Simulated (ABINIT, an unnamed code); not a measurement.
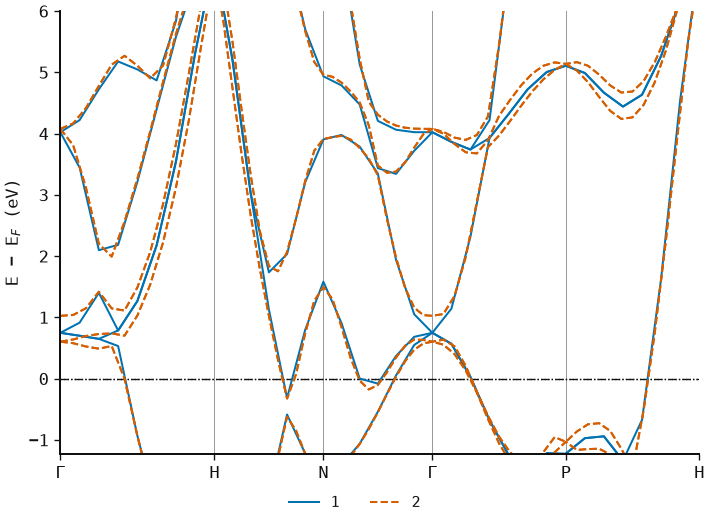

Band structures of bcc Ta, space group Im-3m, 1 atom in the primitive cell (cubic a = 3.303 Å), by two methods on the same cell. Each is counted from its own Fermi level.

Question: Which curve is which? The methods: PBE+SOC (unnamed-code LAPW), PBE (ABINIT).

Answer: 1 is PBE (ABINIT); 2 is PBE+SOC (unnamed-code LAPW). PBE (ABINIT) gives a metal and PBE+SOC (unnamed-code LAPW) gives a metal. Spin-orbit coupling splits levels that are degenerate without it.

Settings. PBE (ABINIT): JTH PAW PBE v2.0, no spin polarisation, no spin-orbit coupling, 11×11×11 k mesh, 626 eV cutoff, Fermi-Dirac smearing of 0.05 eV (ABINIT 10.8.3 (patched build)). PBE+SOC (unnamed-code LAPW): all-electron LAPW, relativistic spinors, spin-orbit coupling, no magnetisation, 8×8×8 k mesh, Fermi-Dirac smearing of 0.05 eV (unnamed code).

Bands are joined in order of energy. The two runs differ in program as well.

Wall time: PBE band structure with spin-orbit coupling in the unnamed code, 52 s on one thread of Arm Neoverse V2. The hosts were shared with other jobs. The unnamed code was a development build.
